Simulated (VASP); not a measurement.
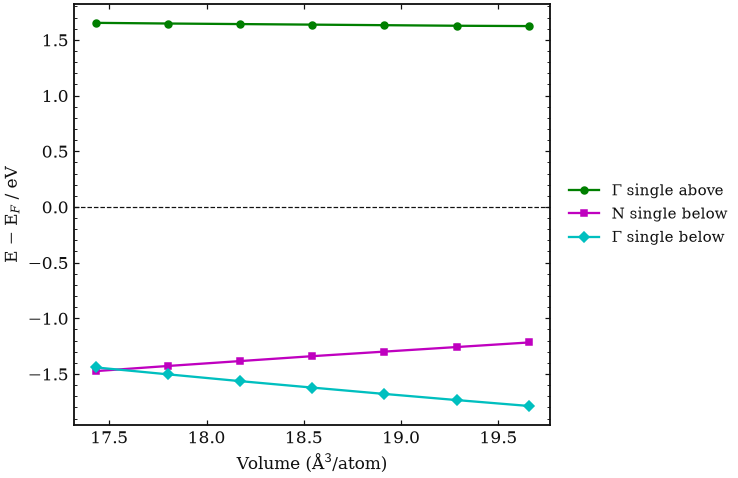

Levels at named k points against volume, from the Fermi level of each run. Each is named by its point, its degeneracy (spin aside) and its side of the Fermi level at the middle volume, where it is the nearest level on that side.

System: Ga, space group C2/c (No. 15), 2 atoms in the primitive cell. The cell is scaled at fixed shape and fractional positions; at the middle volume, a = 4.26 Å, b = 4.26 Å, c = 3.33 Å, α = 90.66°, β = 90.66°, γ = 142.09°. Level of theory: PBE, VASP PAW PBE potentials, release 64 (Ga_d), no spin polarisation, no spin-orbit coupling, 10×10×8 k mesh, 520 eV cutoff, Fermi-Dirac smearing of 0.05 eV; code VASP 6.6.1.

How does each level move against the Fermi level from 17.43 Å³/atom to 19.66 Å³/atom?

Answer. Γ single above stays near +1.64 eV, N single below goes from −1.47 to −1.22 eV and Γ single below goes from −1.44 to −1.79 eV.

| volume | Γ single above (eV) | N single below (eV) | Γ single below (eV) |
| --- | --- | --- | --- |
| 17.43 Å³/atom | 1.65 | −1.47 | −1.44 |
| 17.80 Å³/atom | 1.65 | −1.43 | −1.50 |
| 18.17 Å³/atom | 1.64 | −1.38 | −1.56 |
| 18.54 Å³/atom | 1.64 | −1.34 | −1.62 |
| 18.91 Å³/atom | 1.63 | −1.30 | −1.68 |
| 19.28 Å³/atom | 1.63 | −1.26 | −1.73 |
| 19.66 Å³/atom | 1.62 | −1.22 | −1.79 |

This isn't the form of Ga at room conditions, which is orthorhombic. The Fermi level is that of this mesh and smearing. The pressure runs from 6 to −1 GPa along the series.

Wall-clock times with 2 atoms in the input: PBE equation of state (6 runs), 77 s to 1.8 min each; PBE single point, 1.7 min. They ran on one MPI rank of Intel Xeon Platinum 8488C (Sapphire Rapids). Launch command: `mpirun -np 1 vasp_std > vasp.out`. This isn't a like-for-like benchmark. The hosts were shared with other jobs.
